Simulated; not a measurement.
# AlCr2C (P6_3/mmc): band structure with PBEsol

Aim: the band structure of AlCr2C with PBEsol.

All numbers are computed with an electronic-structure code; they aren't measurements. Logs are shortened: lines on timing, memory, paths and dates and some standing lists are left out, and cuts for length are marked.

## (1) The crystal as given

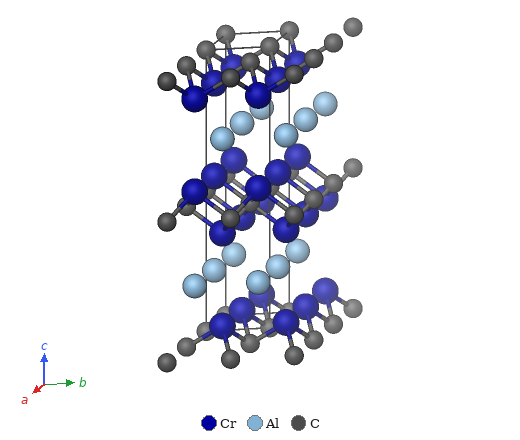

The structure, seen slightly off an axis (chromium blue, aluminium light blue, carbon dark grey).

The cell comes from a database or a generator and needn't be the stable form of this composition.

## (2) Band structure, PBEsol, collinear spin, ferromagnetic start

The input, input.yaml:

```yaml
crystal:
  lattice:
    - [2.8251010646, 0.0, 0.0]
    - [-1.4125505323, 2.4466092902, 0.0]
    - [0.0, 0.0, 12.60137368]
  atoms:
    - { symbol: Cr, position: [0.3333333333, 0.6666666667, 0.08505884], spin: 3.0 }
    - { symbol: Cr, position: [0.6666666667, 0.3333333333, 0.58505884], spin: 3.0 }
    - { symbol: Cr, position: [0.6666666667, 0.3333333333, 0.91494116], spin: 3.0 }
    - { symbol: Cr, position: [0.3333333333, 0.6666666667, 0.41494116], spin: 3.0 }
    - { symbol: Al, position: [0.3333333333, 0.6666666667, 0.75] }
    - { symbol: Al, position: [0.6666666667, 0.3333333333, 0.25] }
    - { symbol: C, position: [0.0, 0.0, 0.0] }
    - { symbol: C, position: [0.0, 0.0, 0.5] }
hamiltonian:
  xc: pbesol
  pseudopotentials: { kind: paw }
magnetization:
  spin_polarized: true
kpoints:
  mp_grid: { grid: [11, 11, 2] }
  band_path:
    path:
      - [[0.0, 0.0, 0.0], [0.5, 0.0, 0.0], [0.3333333333, 0.3333333333, 0.0], [0.0, 0.0, 0.0], [0.0, 0.0, 0.5], [0.5, 0.0, 0.5], [0.3333333333, 0.3333333333, 0.5], [0.0, 0.0, 0.5]]
      - [[0.5, 0.0, 0.5], [0.5, 0.0, 0.0]]
      - [[0.3333333333, 0.3333333333, 0.0], [0.3333333333, 0.3333333333, 0.5]]
    npoints: 10
scf:
  occupations: { method: fermi_dirac, width: 0.05 }
  n_extra_bands: 20
output:
  forces: true
  stress: true
  eigenvalues: true
  fatbands: true
  write_density: true
  write_potential: true
  elf: true
  volumetric_format: npy
```

Potentials or basis: built-in PAW.

Command:

```console
> dft run input.yaml --threads 4 --pin off --max-ram 11264MiB --backend cpu --events-out ev --progress --plain --runs-dir out
```

Output:

```text
Warning: RAYON_NUM_THREADS=4 ignored (pool sized by the plan → 4); use --threads N
scf.n_extra_bands = 20 over 35 filled bands (N_el = 70.0): the run solves 55 bands
Engine: dft, aarch64-unknown-linux-gnu
Pseudopotentials: kind: paw
Pseudopotential: Cr, paw, valence charge 14, recommended cutoff 420 eV (normal), Cr.paw
Pseudopotential: Al, paw, valence charge 3, recommended cutoff 420 eV (normal), Al.paw
Pseudopotential: C, paw, valence charge 4, recommended cutoff 420 eV (normal), C.paw
Functional definition: PBEsol
  exchange = pbesol_x
  correlation = pbesol_c
Crystal: 8 atoms, lattice volume = 87.100 Å³
Basis set: ecut = 420 eV, 1735 PW (Γ), exchange–correlation on 40×40×180 points (8 copies of the dense FFT grid, shifted against one another)
Bands: 55, of which v1, the nominal top of the filled ones, is band 35 counted from 1 (34 counted from 0)
Symmetry: 24 space group operations
Space group: P63/mmc (ITA 194), of the structure as read, at distance tolerance 4.4e-5 Å
Magnetic group: BNS 194.263 (UNI 1493), of the structure as read, at distance tolerance 4.4e-5 Å
k-points: 32 of 242
Non-local potential: Cr, projectors of the file, l = 0: 3, l = 1: 2, l = 2: 3, l = 3: 1
Non-local potential: Al, projectors of the file, l = 0: 2, l = 1: 2, l = 2: 1
Non-local potential: C, projectors of the file, l = 0: 2, l = 1: 2, l = 2: 1
PAW form: soft (Blöchl's): semilocal exchange-correlation on the pseudo side does not see the compensation charge
PAW frozen core: Cr, regenerated for the run's functional, and the local potential with it (the file was generated under x = pbe(κ = 0.804, μ = 0.2195149727645171), c = pbe(β = 0.06672455060314922))
PAW frozen core: Al, regenerated for the run's functional, and the local potential with it (the file was generated under x = pbe(κ = 0.804, μ = 0.2195149727645171), c = pbe(β = 0.06672455060314922))
PAW frozen core: C, regenerated for the run's functional, and the local potential with it (the file was generated under x = pbe(κ = 0.804, μ = 0.2195149727645171), c = pbe(β = 0.06672455060314922))
PAW one-centre angular grid: Cr, 590 points (default); XC on 64 Gauss nodes
PAW one-centre angular grid: Al, 110 points (default); XC on 64 Gauss nodes
PAW one-centre angular grid: C, 110 points (default); XC on 64 Gauss nodes
Initial density: superposition of atomic densities (chi_scale 0.1, normalization cell, long waves kept (reshape's long-wave potential 0.18 eV rms))
Starting moments: Σ|m| = 12 μB on 4 of 8 sites
Initial wavefunctions: pseudopotential atomic-orbital guess
Functional: x = pbesol(κ = 0.804, μ = 0.12345679012345678), c = pbesol(β = 0.046)
SCF iter   1: F=—  HF=-14956.538375 eV  |F-HF|=—  |Δ(HF+E_count)|=         —  Δρ=2.36e-1 (↑2.36e-1 ↓8.09e-2)  dr2=4.03e1  dr2_m=1.61e1  M=2.147 μB ∫|m|=2.340 μB  β_m=0.30  ethr=3.10e-3  ⟨swp⟩=5.6  Hψ=12616  notcnv=0  defer=51
Mixer restart at iter 1: flushing history
preconditioner: auto → Kerker (q_TF=auto, 2.631 Å⁻¹)  [metal: Δε(μ)=0.015 eV  Ē_g=9.315 eV  σ=0.050 eV  W_gap=0.07  n_scr=28 (ndim 8)  ℏωp=24.5 eV  f_vac=0.000  D(μ)=5.24/eV (n_scr^D=66)]
spin=Collinear: Kerker preconditioning applied to the charge; magnetization (m = ρ↑ − ρ↓) channel mixes plain (no charge-response kernel on spin).
SCF iter   2: F=—  HF=-14944.664637 eV  |F-HF|=—  |Δ(HF+E_count)|=    1.19e1  Δρ=1.28e-1 (↑1.28e-1 ↓6.49e-2)  dr2=8.59e0  dr2_m=6.58e0  M=2.507 μB ∫|m|=2.762 μB  β_m=0.47  ethr=3.10e-3  ⟨swp⟩=3.0  Hψ=7279  notcnv=0  defer=531
SCF iter   3: F=—  HF=-14940.590756 eV  |F-HF|=—  |Δ(HF+E_count)|=    4.07e0  Δρ=3.70e-2 (↑2.84e-2 ↓3.70e-2)  dr2=2.19e-1  dr2_m=7.38e-1  M=2.321 μB ∫|m|=2.634 μB  β_m=0.71  ethr=3.10e-3  ⟨swp⟩=2.5  Hψ=6117  notcnv=0  defer=475
SCF iter   4: F=—  HF=-14941.126818 eV  |F-HF|=—  |Δ(HF+E_count)|=   5.36e-1  Δρ=1.95e-2 (↑1.59e-2 ↓1.95e-2)  dr2=1.47e-1  dr2_m=2.40e-1  M=1.028 μB ∫|m|=1.269 μB  β_m=0.86  ethr=3.12e-4  ⟨swp⟩=2.7  Hψ=6902  notcnv=0  defer=445
SCF iter   5: F=—  HF=-14941.074218 eV  |F-HF|=—  |Δ(HF+E_count)|=   5.26e-2  Δρ=7.19e-3 (↑7.19e-3 ↓6.98e-3)  dr2=5.40e-2  dr2_m=3.68e-2  M=0.526 μB ∫|m|=0.666 μB  β_m=0.93  ethr=2.10e-4  ⟨swp⟩=2.2  Hψ=4919  notcnv=0  defer=462
SCF iter   6: F=—  HF=-14941.089157 eV  |F-HF|=—  |Δ(HF+E_count)|=   1.49e-2  Δρ=7.39e-3 (↑7.39e-3 ↓2.84e-3)  dr2=1.96e-2  dr2_m=1.99e-2  M=0.380 μB ∫|m|=0.461 μB  β_m=0.96  ethr=7.72e-5  ⟨swp⟩=2.0  Hψ=4700  notcnv=0  defer=463
SCF iter   7: F=—  HF=-14941.085425 eV  |F-HF|=—  |Δ(HF+E_count)|=   3.73e-3  Δρ=2.15e-3 (↑2.15e-3 ↓1.55e-3)  dr2=7.95e-4  dr2_m=2.68e-3  M=0.193 μB ∫|m|=0.233 μB  β_m=0.98  ethr=2.80e-5  ⟨swp⟩=2.7  Hψ=5865  notcnv=0  defer=450
SCF iter   8: F=—  HF=-14941.085735 eV  |F-HF|=—  |Δ(HF+E_count)|=   3.11e-4  Δρ=1.27e-3 (↑1.27e-3 ↓3.88e-4)  dr2=1.83e-3  dr2_m=4.11e-4  M=0.086 μB ∫|m|=0.103 μB  β_m=0.99  ethr=1.14e-6  ⟨swp⟩=2.2  Hψ=5206  notcnv=0  defer=436
SCF iter   9: F=—  HF=-14941.085607 eV  |F-HF|=—  |Δ(HF+E_count)|=   1.28e-4  Δρ=2.38e-4 (↑1.82e-4 ↓2.38e-4)  dr2=3.34e-5  dr2_m=2.33e-5  M=0.023 μB ∫|m|=0.027 μB  β_m=0.93  ethr=1.14e-6  ⟨swp⟩=2.4  Hψ=5312  notcnv=0  defer=436
SCF iter  10: F=—  HF=-14941.085634 eV  |F-HF|=—  |Δ(HF+E_count)|=   2.76e-5  Δρ=7.03e-5 (↑7.03e-5 ↓6.31e-5)  dr2=1.48e-6  dr2_m=2.67e-6  M=0.005 μB ∫|m|=0.006 μB  β_m=0.96  ethr=4.78e-8  ⟨swp⟩=2.4  Hψ=5153  notcnv=0  defer=436
SCF iter  11: F=—  HF=-14941.085635 eV  |F-HF|=—  |Δ(HF+E_count)|=   9.05e-7  Δρ=2.06e-5 (↑2.06e-5 ↓1.25e-5)  dr2=1.24e-7  dr2_m=2.00e-7  M=-0.002 μB ∫|m|=0.002 μB  β_m=0.98  ethr=2.12e-9  ⟨swp⟩=2.3  Hψ=5612  notcnv=0  defer=436
SCF iter  12: F=—  HF=-14941.085635 eV  |F-HF|=—  |Δ(HF+E_count)|=   1.41e-9  Δρ=4.22e-6 (↑4.22e-6 ↓1.83e-6)  dr2=3.02e-8  dr2_m=1.60e-9  M=-0.000 μB ∫|m|=0.000 μB  β_m=0.99  ethr=1.77e-10  ⟨swp⟩=2.0  Hψ=4740  notcnv=0  defer=436
SCF iter  13: F=—  HF=-14941.085635 eV  |F-HF|=—  |Δ(HF+E_count)|=   2.82e-9  Δρ=3.54e-7 (↑3.06e-7 ↓3.54e-7)  dr2=2.05e-10  dr2_m=2.31e-11  M=0.000 μB ∫|m|=0.000 μB  β_m=1.00  ethr=4.31e-11  ⟨swp⟩=1.7  Hψ=4137  notcnv=0  defer=436
SCF iter  14: F=-14941.085635 eV  HF=-14941.085635 eV  |F-HF|=2.18e-11  |Δ(HF+E_count)|=  7.09e-11  Δρ=6.89e-8 (↑6.83e-8 ↓6.89e-8)  dr2=2.58e-11  dr2_m=9.03e-14  M=-0.000 μB ∫|m|=0.000 μB  ethr=1.00e-12  ⟨swp⟩=10.8  Hψ=17896  notcnv=0
SCF 1 converged in 14 iterations: F = -14941.085635 eV  dr2 = 2.58e-11
WARN: the starting moments were not kept: the SCF closed with an absolute magnetisation of 3.2e-6 μB, where they sum to 12 μB in size (4 sites). That is at most 0.1 of that sum. Measured as dr2_m measures the in/out step, that magnetisation stands 2.2e-12 eV from none, at or under the dr2_threshold of 1.0e-7 eV: it is no larger than a step whose dr2_m would equal this threshold. The system may hold no moment; this SCF shows only that its start led to no more than that. To try another start: raise the starting moments (crystal.atoms[].spin, magnetization.per_species, magnetization.initial_magnetization, or on a non-collinear deck that types none of these the spinor_matrix: blocks that start its atoms; where the total moment is fixed, keep their sum and leave initial_magnetization as it is; typed ones take the place of any that the run laid by itself, positive ones on a crystal's lanthanoids without a Hubbard term where scf.initial_density.shell_occupations: [] is typed) or, if the notice of its spin-set hold's release reads "site moments contracting" or "site moments show no strong build", lengthen the hold (scf.mixing.spin_hold: { on: { confirm: 4 } }). Each may lead to a state that holds a moment. A second SCF, from the converged charge density, with the starting moments and any scf.initial_density.shell_occupations laid on it anew, would have followed, and was not run: the deck does not ask for one (magnetization.retry_lost_moments is false, the default). To let it run, set magnetization.retry_lost_moments: true and run the deck again, where that key's refused combinations let it; where memory then withholds it, that run's warning says so.
NSCF: frozen V_eff on 93 k-points
SCF converged after 14 iterations
Magnetization: -0.0000 μB (35.0000 up, 35.0000 down)
Absolute magnetization: 0.0000 μB (∫|ρ↑−ρ↓|, with the PAW one-centre terms)
Spin contamination: 0.0000 ħ² per cell (⟨S²⟩ above its minimum at these occupations)
Per-site moments (μB) at R_I (Å): [(-5.876456722400646e-7, 0.8050916623503593), (-5.876456721134185e-7, 0.8050916623503594), (-5.876456721641651e-7, 0.8050916623503594), (-5.876456722020663e-7, 0.8050916623503594), (1.7358339713039834e-8, 1.0898511806310334), (1.735833965919893e-8, 1.0898511806310331), (1.0473398328066418e-7, 0.8050916623503593), (1.0473398326523912e-7, 0.8050916623503594)]
Free energy (F): -14941.085635 eV
Harris-Foulkes:  -14941.085635 eV  (|F-HF|=2.18e-11)
Internal energy: -14941.028107 eV  (E = F + TS)
E sigma→0 (E₀):  -14941.056871 eV
Entropy (-TS):   -0.057529 eV (-7.191 meV/atom)
Fermi energy:    15.021935 eV
--- Per-component energies (eV) ---
  E_band       = -720.455171
  E_kinetic    = 1607.860819
  E_local      = -8492.810678  (includes V_loc(G=0)·N_el)
  E_nonlocal   = 395.665229
  E_hartree    = 3820.646026
  E_xc         = -735.123063
  E_vxc        = -895.859614  (∫ρ·V_xc dr)
  E_paw        = -5769.082494  (= ΣΔE_a)
  E_vpaw       = -976.604048  (= ΣTr[D̂ρ^β])
  E_aug_tail   = 0.001399  (compensation charges beyond the density's cutoff)
  E_ewald      = -5768.905821
  E_core_change = 0.720477  (= ΣΔE_core)
  E_smearing   = -0.057529  (= −TS)
  E_closure    = -0.000000  (closes the sum)
  Σ components = -14941.085635   (vs F -14941.085635, Δ=0.00e0)
--- Forces (eV/Å), atoms counted from 1 ---
  atom   1  Cr     0.00000000     0.00000000    -0.28401587
  atom   2  Cr     0.00000000    -0.00000000    -0.28401587
  atom   3  Cr    -0.00000000    -0.00000000     0.28401587
  atom   4  Cr    -0.00000000     0.00000000     0.28401587
  atom   5  Al    -0.00000000     0.00000000     0.00000000
  atom   6  Al    -0.00000000    -0.00000000     0.00000000
  atom   7  C     -0.00000000     0.00000000    -0.00000000
  atom   8  C     -0.00000000    -0.00000000    -0.00000000
  max |Σ_I F_I| component: 1.13e-16 eV/Å
--- Stress (GPa, compression-positive) ---
       -3.228632      -0.000000       0.000000
        0.000000      -3.228632       0.000000
        0.000000       0.000000      -2.288572
  P = ⅓ Tr σ = -2.9153 GPa (-29.153 kbar)
--- Band table (eV; the first three rows and the last of 64) ---
  k-point 0 ↑: bands = ["-56.6078", "-56.6077", "-56.5524", "-56.5524", "-28.2060", "-28.2043", "-27.9793", "-27.9793", "-27.9792", "-27.9792", "-27.9391", "-27.9391", "-27.9391", "-27.9391", "-27.8990", "-27.8972", "1.5485", "1.6495", "5.3624", "6.1280", "7.6509", "8.8262", "11.0384", "11.0384", "11.0408", "11.0408", "11.7739", "12.5448", "13.5418", "13.8029", "13.9260", "13.9260", "13.9418", "13.9418", "14.8044", "14.8044", "14.8362", "14.8362", "15.6119", "15.6119", "15.6607", "15.6607", "17.7988", "18.4261", "20.1566", "20.5829", "20.5829", "20.6405", "20.6405", "21.3451", "25.1912", "26.4693", "27.7161", "27.7161", "28.1126"]
  k-point 1 ↑: bands = ["-56.6078", "-56.6078", "-56.5524", "-56.5524", "-28.2051", "-28.2051", "-27.9793", "-27.9793", "-27.9793", "-27.9793", "-27.9391", "-27.9391", "-27.9391", "-27.9391", "-27.8981", "-27.8981", "1.5975", "1.5975", "5.6784", "5.6784", "8.2778", "8.2778", "11.0397", "11.0397", "11.0397", "11.0397", "12.1654", "12.1654", "13.6961", "13.6961", "13.9339", "13.9339", "13.9339", "13.9339", "14.8199", "14.8199", "14.8199", "14.8199", "15.6368", "15.6368", "15.6368", "15.6368", "18.0580", "18.0580", "20.6117", "20.6117", "20.6117", "20.6117", "20.7713", "20.7713", "25.8152", "25.8152", "27.9183", "27.9183", "27.9183"]
  k-point 2 ↑: bands = ["-56.6037", "-56.6037", "-56.5503", "-56.5503", "-28.2008", "-28.1992", "-28.0075", "-28.0074", "-27.9877", "-27.9876", "-27.9578", "-27.9577", "-27.9417", "-27.9416", "-27.8966", "-27.8950", "1.6966", "1.7891", "5.5645", "6.2721", "7.8610", "8.9842", "10.6244", "10.8191", "11.0635", "11.0659", "12.0163", "12.5001", "13.5230", "13.7428", "13.7492", "13.8916", "14.0346", "14.0538", "14.5730", "14.7589", "14.7803", "14.7933", "15.6688", "15.6816", "15.7198", "15.7976", "17.8698", "18.6490", "20.2307", "20.4602", "20.4874", "20.5526", "20.6164", "21.6566", "25.2893", "25.5833", "25.5916", "26.3899", "26.7353"]
  k-point 31 ↓: bands = ["-56.5392", "-56.5392", "-56.5334", "-56.5334", "-28.2451", "-28.2451", "-28.2046", "-28.2046", "-28.1796", "-28.1796", "-28.1016", "-28.1016", "-27.9648", "-27.9648", "-27.9424", "-27.9424", "3.8948", "3.8948", "8.8897", "8.8897", "9.4887", "9.4887", "10.4864", "10.4864", "11.5933", "11.5933", "12.0228", "12.0228", "12.6129", "12.6129", "13.0039", "13.0039", "13.7730", "13.7730", "15.3330", "15.3330", "15.8294", "15.8294", "16.4153", "16.4153", "16.6201", "16.6201", "16.8049", "16.8049", "18.2239", "18.2239", "19.0431", "19.0431", "19.2387", "19.2387", "20.5272", "20.5272", "21.9632", "21.9632", "23.4990"]
```

Wall time 19 s (4 threads of Arm Neoverse V2, shared host); peak memory 0.66 GiB.

What came out:

```yaml
Free_energy: -14941.0856 eV
Pressure: -2.9 GPa
Largest_force: 0.284 eV/Å
Band_gap_on_the_k_mesh: none (metal or under the smearing width)
Net_moment: 0.00 μB per cell
Absolute_moment: 0.00 μB per cell
```

Forces in eV/Å, atoms in the order of the input:
```
Cr   0.000  0.000 -0.284
Cr   0.000  0.000 -0.284
Cr   0.000  0.000  0.284
Cr   0.000  0.000  0.284
Al   0.000  0.000  0.000
Al   0.000  0.000  0.000
C    0.000  0.000  0.000
C    0.000  0.000  0.000
```

Levels at the corners of the path, in eV from the Fermi level:
Spin up:
```
point  band 32  band 33  band 34  band 35  band 36  band 37
    Γ    -1.10    -1.08    -1.08    -0.22    -0.22    -0.19
    M    -2.01     0.12     0.30     0.42     0.42     0.84
    K    -2.25    -1.94    -0.84     0.37     0.37     0.71
    Γ    -1.10    -1.08    -1.08    -0.22    -0.22    -0.19
    A    -1.09    -1.09    -1.09    -0.20    -0.20    -0.20
    L    -2.02     0.29     0.29     0.36     0.36     0.85
    H    -2.09    -1.33    -1.33     0.31     0.31     0.81
    A    -1.09    -1.09    -1.09    -0.20    -0.20    -0.20
    L    -2.02     0.29     0.29     0.36     0.36     0.85
    M    -2.01     0.12     0.30     0.42     0.42     0.84
    K    -2.25    -1.94    -0.84     0.37     0.37     0.71
    H    -2.09    -1.33    -1.33     0.31     0.31     0.81
```
Spin down:
```csv
point,band 31,band 32,band 33,band 34,band 35,band 36,band 37,band 38
Γ,-1.10,-1.10,-1.08,-1.08,-0.22,-0.22,-0.19,-0.19
M,-2.05,-2.01,0.12,0.30,0.42,0.42,0.84,0.86
K,-2.25,-2.25,-1.94,-0.84,0.37,0.37,0.71,0.71
Γ,-1.10,-1.10,-1.08,-1.08,-0.22,-0.22,-0.19,-0.19
A,-1.09,-1.09,-1.09,-1.09,-0.20,-0.20,-0.20,-0.20
L,-2.02,-2.02,0.29,0.29,0.36,0.36,0.85,0.85
H,-2.09,-2.09,-1.33,-1.33,0.31,0.31,0.81,0.81
A,-1.09,-1.09,-1.09,-1.09,-0.20,-0.20,-0.20,-0.20
L,-2.02,-2.02,0.29,0.29,0.36,0.36,0.85,0.85
M,-2.05,-2.01,0.12,0.30,0.42,0.42,0.84,0.86
K,-2.25,-2.25,-1.94,-0.84,0.37,0.37,0.71,0.71
H,-2.09,-2.09,-1.33,-1.33,0.31,0.31,0.81,0.81
```

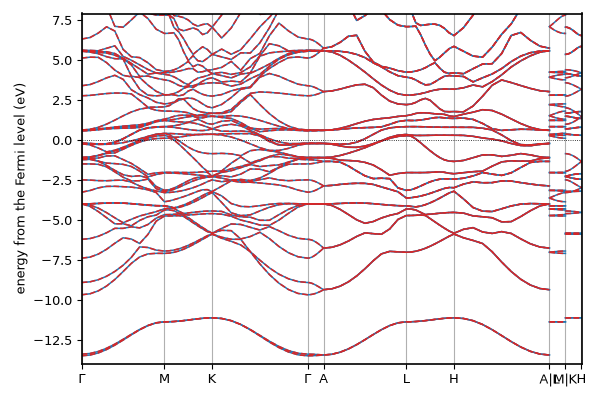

Bands along the path; spin up solid blue, spin down dashed red. Deeper bands lie below the picture.

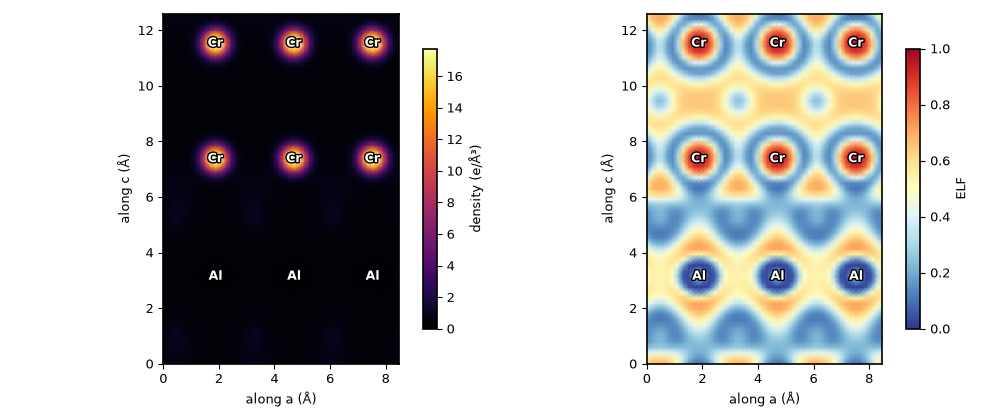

Density (left) and ELF (right) in the ac plane at y = 0.333 (fractional), which holds Cr and Al. Only atoms in the plane are labelled; the density scale stops at 17.75 e/Å³. Both are smooth PAW fields of the valence electrons: close to the nuclei they are not physical.

ELF peaks at 0.76 in the shell around C, 0.7 Å from C; 0.71 beside Al, off the lines to its neighbours, 1.0 Å from Al.

Caveat: the starting moments collapsed, and a magnetic state may lie lower; the starting moments weren't kept.
